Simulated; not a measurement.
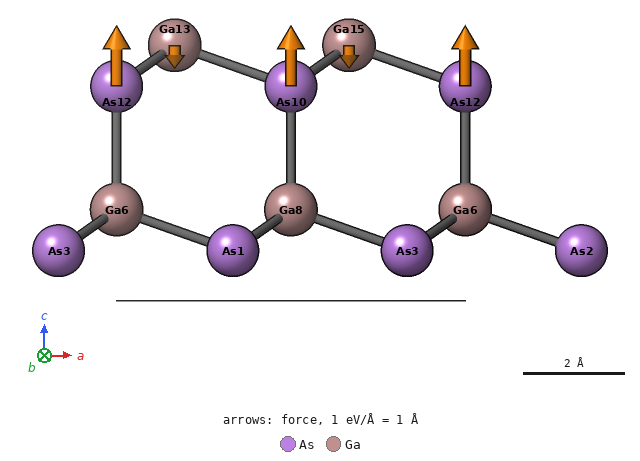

Starting geometry of a slab of composition GaAs (cut from the F-43m phase) with the computed forces as orange arrows. A ball-and-stick model of the cell of the calculation, outlined in the plane, without the vacuum (origin shifted), seen along the b axis.

Case: clean slab, lower planes held. The slab is the (1 1 1) face of GaAs. 8 atoms are held fixed.

All numbers below come from DFT PBE+D3(BJ), scalar-relativistic, plane waves, PAW.

Input
```yaml
crystal:
  lattice:
    - [8.0267120191, 0.0, 0.0]
    - [-4.0133560095, 6.9513365174, 0.0]
    - [0.0, 0.0, 20.0961143248]
  atoms:
    - { symbol: As, position: [0.5, 0.0, 0.3980869073] }
    - { symbol: As, position: [0.5, 0.5, 0.3980869073] }
    - { symbol: As, position: [0.0, 0.0, 0.3980869073] }
    - { symbol: As, position: [0.0, 0.5, 0.3980869073] }
    - { symbol: Ga, position: [0.1666666667, 0.8333333333, 0.4388521444] }
    - { symbol: Ga, position: [0.1666666667, 0.3333333333, 0.4388521444] }
    - { symbol: Ga, position: [0.6666666667, 0.8333333333, 0.4388521444] }
    - { symbol: Ga, position: [0.6666666667, 0.3333333333, 0.4388521444] }
    - { symbol: As, position: [0.6666666667, 0.8333333333, 0.5611478556] }
    - { symbol: As, position: [0.6666666667, 0.3333333333, 0.5611478556] }
    - { symbol: As, position: [0.1666666667, 0.8333333333, 0.5611478556] }
    - { symbol: As, position: [0.1666666667, 0.3333333333, 0.5611478556] }
    - { symbol: Ga, position: [0.3333333333, 0.6666666667, 0.6019130927] }
    - { symbol: Ga, position: [0.3333333333, 0.1666666667, 0.6019130927] }
    - { symbol: Ga, position: [0.8333333333, 0.6666666667, 0.6019130927] }
    - { symbol: Ga, position: [0.8333333333, 0.1666666667, 0.6019130927] }
basis:
  ecutwfc: 420
kpoints:
  mp_grid: { grid: [2, 2, 1] }
hamiltonian:
  xc: pbe
  dispersion: d3bj
scf:
  occupations: { method: gaussian, width: 0.05 }
output:
  forces: true
  eigenvalues: true
  write_density: true
  write_potential: true
  elf: true
  volumetric_format: npy
relax:
  adjacent_minimum: "off"
  f_tol: 0.03
  max_steps: 70
  constraints: [{ sites: [0, 1, 2, 3, 4, 5, 6, 7] }]
efield:
  axis: 3
  dipole_correction: true
  ramp_width: 0.04
```

Run as
```bash
dft run input.yaml --threads 4 --pin off --max-ram 10240MiB --backend cpu --events-out ev --progress --plain --runs-dir out
```

Question: What follows when this structure is relaxed?

Answer: It isn't relaxed: the largest force vector, on As atoms, is 1.23 eV/Å. The atoms end up moving mostly along the starting forces (cosine between the two patterns 0.94). The largest moves, 0.24 Å, are those of As9, As10, As11 and As12. As9 goes along the normal (+c). By element the largest moves are As 0.24 Å, Ga 0.01 Å. The cell stays as it was. Some distances before and after: Ga5–As11 2.458 → 2.702 Å, As10–Ga14 2.458 → 2.386 Å. Among the angles between lasting bonds that change: Ga8–As10–Ga14 109.5° → 103.8°, As9–Ga13–As11 109.5° → 114.5°, Ga14–As10–Ga15 109.5° → 114.5°. Over 4 geometry steps the energy falls by 0.447 eV per cell of the calculation. Largest force component left free by the constraints: 1.2 eV/Å at the start, 0.018 eV/Å at the end. Cost: 19 s on 4 threads of Intel(R) Xeon(R) 6975P-C (Granite Rapids), with other jobs on the host, peak memory 1.9 GiB.

Limits of the set-up: the k-point mesh may be coarse for a cell with partly filled bands.
